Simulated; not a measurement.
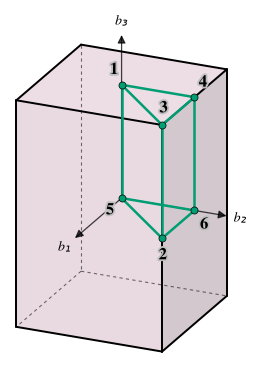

For GeO2, the geometry relaxed with DFT, r2SCAN, all-electron LAPW, scalar-relativistic: the first Brillouin zone of a primitive tetragonal lattice (tP; extended symbol tP1) is drawn with its special points numbered. The drawing is computed from the coordinates (standard cell, symmetry found to 0.002 Å).

a = 4.412 Å, b = 4.412 Å, c = 2.870 Å, α = 90.00°, β = 90.00°, γ = 90.00°.

Labels and path follow the convention of Hinuma et al. (2017), as computed by seekpath; the arrows show the directions of the reciprocal primitive vectors b₁, b₂, b₃, in which coordinates are given.

### Which special point is each number?

| no. | label | coordinates |
| --- | --- | --- |
| 1 | Z | (0, 0, 1/2) |
| 2 | M | (1/2, 1/2, 0) |
| 3 | A | (1/2, 1/2, 1/2) |
| 4 | R | (0, 1/2, 1/2) |
| 5 | Γ | (0, 0, 0) |
| 6 | X | (0, 1/2, 0) |

Timing: the run behind this (6 atoms in its input) took 1.8 min on 2 threads of Arm Neoverse V1, with a peak memory of 0.72 GiB. The host was shared, and the program was a development build.
